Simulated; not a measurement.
Zr3O. A set of calculations on one system.

Space group P6_322; not relaxed (largest force 0.6 eV/Å).

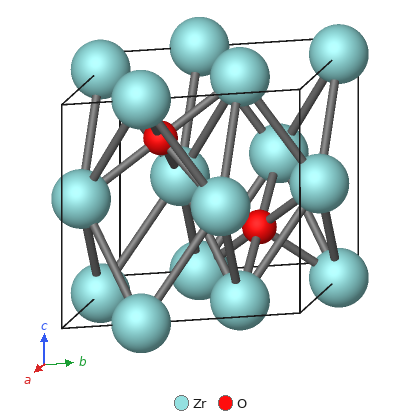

The conventional cell.

```cif
data_structure
_symmetry_space_group_name_H-M 'P 1'
_symmetry_Int_Tables_number 1
_cell_length_a 5.6172
_cell_length_b 5.6172
_cell_length_c 5.1850
_cell_angle_alpha 90.000
_cell_angle_beta 90.000
_cell_angle_gamma 120.000
_cell_volume 141.68
loop_
_atom_site_label
_atom_site_type_symbol
_atom_site_fract_x
_atom_site_fract_y
_atom_site_fract_z
_atom_site_occupancy
Zr1 Zr 0.33330 0.00000 0.00000 1
Zr2 Zr 0.33330 0.33330 0.50000 1
Zr3 Zr 0.00000 0.33330 0.00000 1
Zr4 Zr 0.66670 0.00000 0.50000 1
Zr5 Zr 0.66670 0.66670 0.00000 1
Zr6 Zr 0.00000 0.66670 0.50000 1
O1 O 0.33333 0.66667 0.25000 1
O2 O 0.66667 0.33333 0.75000 1
```

The calculation used DFT r2SCAN, scalar-relativistic, plane waves, PAW.

Core electrons are frozen (PAW), so the maps are meaningful between the atoms, not at the nuclei.

Part 1: Bonding charge

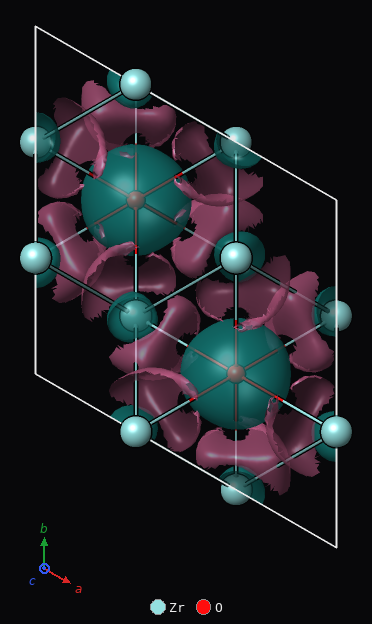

Bonding charge density, ρ(crystal) − Σ ρ(neutral atoms): teal surfaces at +0.05 and pink ones at −0.05 e/Å³, in the conventional cell seen along the c axis (the regions close to the nuclei are left out). Cores are masked to 1.0 Å (Zr) and 0.6 Å (O).

Where does charge go when the atoms form this crystal?

O–Zr (2.28 Å): Δρ is −0.03 e/Å³ at the midpoint (close to a masked core, so read it with care). Zr–Zr (3.20 Å): Δρ is +0.014 e/Å³ at the midpoint. Over the whole cell, outside the masked cores, the largest gain lies at the edge of the masked core of O, and the largest loss lies at the edge of the masked core of Zr. In all about 0.25 e an atom is rearranged against the free atoms. Bader charges: Zr +0.50 and O −1.49 e.

Part 2: States by energy

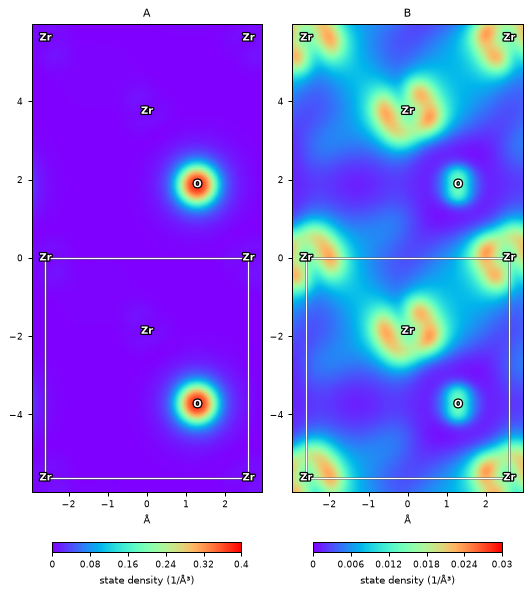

Zr3O: densities of the states in two energy windows, on the (11̄0) plane of the conventional cell.

The windows, about the Fermi level, are −7.8 to −6.3 eV and 0.0 to +1.2 eV. Which panel shows which?

Panel A: −7.8 to −6.3 eV, a separate group of bands, mainly O 2p (75 %) and Zr 4d (15 %).
Panel B: 0.0 to +1.2 eV, the empty states just over the Fermi level, mainly Zr 4d (95 %).
The characters are Löwdin shares on a minimal set of atomic orbitals.

Part 3: Moving an atom

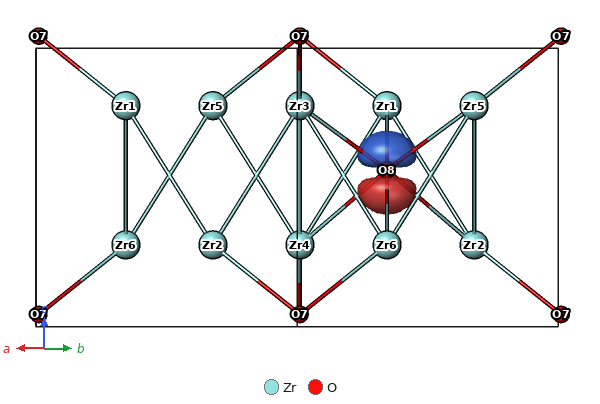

Zr3O: one atom of the 8-atom cell (and its periodic copies) was moved a little. Density after less density before, blue at +0.4 and red at −0.4 e/Å³, seen along [110]; cell a = 5.62 Å, b = 5.62 Å, c = 5.18 Å, α = 90.00°, β = 90.00°, γ = 120.00°. The lobes lie largely inside the PAW sphere, where the density is a smoothed one.

Not relaxed before the move (largest force component 0.6 eV/Å).

Which atom moved, and which way?

O8 moved towards the blue lobe, upwards in the picture. In the run the shift was 0.10 Å along [0 0 1] in the axes of the cell drawn.

What restoring force does the calculation give for this move?

The force on it changes by 0.99 eV/Å along the move, against it: a stiffness of about 9.9 eV/Å² for this sublattice shift.

Part 4: Change of volume

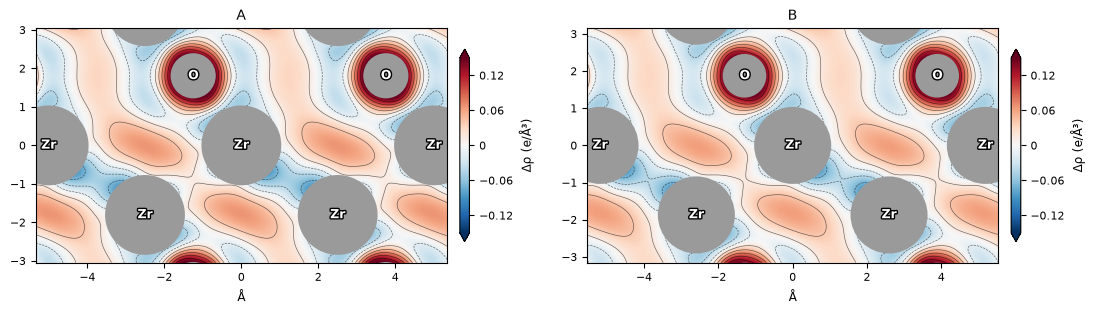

Zr3O: deformation density on the (11̄0) plane of the conventional cell at two volumes, with the same fractional coordinates and one colour scale. Grey discs cover the cores. Panel A has 90 % of the volume of panel B.

What changes between the database cell and the scaled one?

The pressure is 1 GPa in B and 21 GPa in A.
- Bader charges in B: Zr +0.50 and O −1.49 e; in A: Zr +0.49 and O −1.48 e.
- The rearranged charge is 0.25 e an atom in B and 0.23 e in A.

Part 5: Putting it together

Charge passes from Zr (Pauling electronegativity 1.33) to O (3.44), the direction that the scale predicts; the Bader charges fall short of whole formal charges, as they usually do. The two pressures give a mean stiffness −ΔP/Δln V of about 183 GPa over this range, with the atoms held at their fractional positions.

Run times: 110 s (base cell), 27 s (state densities), 2.1 min (moved atom) and 89 s (scaled cell), on 2 threads of Intel(R) Xeon(R) Platinum 8259CL CPU @ 2.50GHz (Skylake/Cascade Lake) (shared host).
